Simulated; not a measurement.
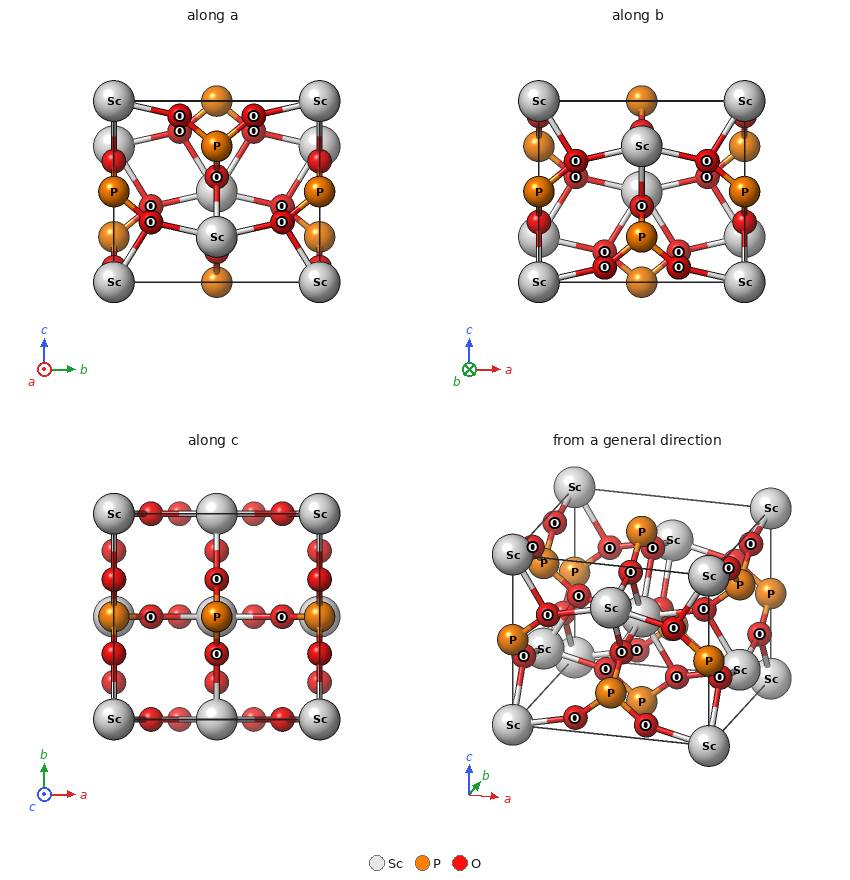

We look at a ball-and-stick model of the crystal along the a axis, along the b axis, along the c axis and from a general direction. The edges of the conventional unit cell are marked.

Determine the stoichiometry.

ScPO4. The cell holds 4 Sc, 4 P, 16 O, counting shared atoms by their share.

Give the crystal system and centring.

Body-centred tetragonal.

To which atoms is each Sc bonded?

Each Sc has eight O.

What is O bonded to?

Two Sc and one P.

Describe the bonded network.

The bonds build a three-dimensional framework.

The geometry is that of a structure as deposited in the Crystallography Open Database, scaled to 97.2 % of the listed volume, without relaxation. It went into a calculation with the program.

At this level of theory the cell isn't at rest (compressed, at 15 GPa and force components up to 1.0 eV/Å), so its distances can differ from those at equilibrium, the more so the softer the solid.

Time and hardware: the run behind this (12 atoms in its input) took 2 min of wall time on one thread (processor not recorded). The program was a development build.
